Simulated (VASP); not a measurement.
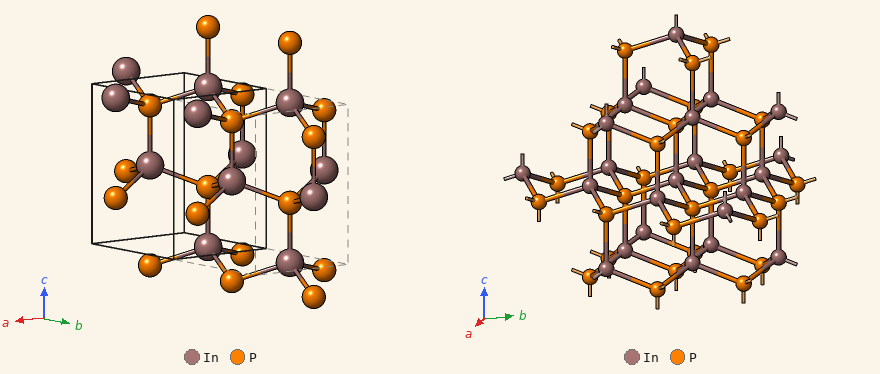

Left: the structure. Right: its underlying net. Nodes are coloured by element. Short stubs are edges that leave the cut-out.

InP (space group P6_3mc, No. 186): a cell listed in the Materials Project, as set up for an electronic-structure calculation.

Bonds are taken as In–P below 2.9 Å; no other contact counts. Simplification: prune 0- and 1-connected atoms, fold 2-connected ones into links.

The result is a uninodal 4-connected, three-periodic net: In and P are 4-connected nodes. It is the lon net, known from lonsdaleite, wurtzite and tridymite. It is a single net, without interpenetration.

```tsv
node	links	point symbol	coordination sequence
In and P	4	6^6	4 12 25 44 67 96 130 170 214 264
```

Run time: the PBE single point behind this (4 atoms in its input) took 50 s of wall time on one MPI rank of AMD EPYC 9R45 (Zen 5). Command: `mpirun -np 1 vasp_std > vasp.out`. The host was shared with other jobs, which can slow a run.
